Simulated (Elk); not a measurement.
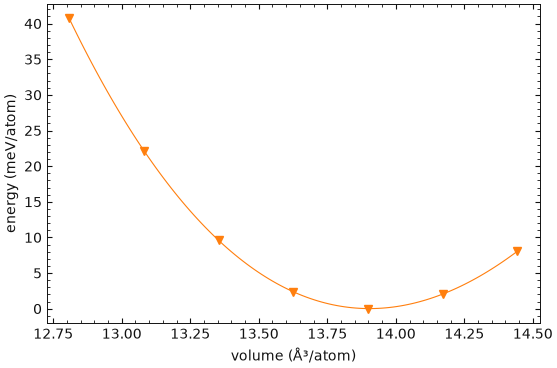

The picture above shows the energy against volume for BAs, space group F-43m (No. 216).

Starting cell:
```yaml
crystal:
  lattice:
    - [0.00000, 2.38850, 2.38850]
    - [2.38850, 0.00000, 2.38850]
    - [2.38850, 2.38850, 0.00000]
  atoms:
    - { symbol: As, position: [0.75000, 0.75000, 0.75000] }
    - { symbol: B, position: [0.00000, 0.00000, 0.00000] }
```

How it was computed, with Elk 11.2.3 (patched build): all-electron LAPW DFT, no spin polarisation; energies at scaled volumes of the given cell, shape and fractions fixed, counted from the fit's minimum, third-order Birch-Murnaghan fit. Level: PBE.

- k mesh: 10×10×10
- occupations: Fermi–Dirac
- smearing width: 0.05 eV
- potentials: APW+lo converged
- program settings: rgkmax 10

This calculation gives: equilibrium volume 13.90 Å³/atom and bulk modulus 131 GPa.

Now B is replaced by Ga on all its sites, which gives GaAs in the same structure. The second calculation uses k mesh 8×8×8. Predict the effect.

The equilibrium volume rises from 13.90 to 23.71 Å³/atom (+71 %) and the bulk modulus falls from 131 to 60 GPa (−54 %).

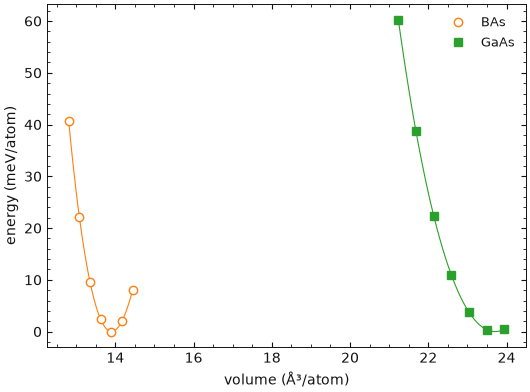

The two results together.

V0 and the bulk modulus come from third-order Birch–Murnaghan fits.

Run times: of two timed runs behind this (PBE single point; inputs of 2 atoms), the shorter took 11 min of wall time and the longer 19 min, on 4 threads of Arm Neoverse V1. Launch command: `OMP_NUM_THREADS=4 elk`. The hosts were shared with other jobs.
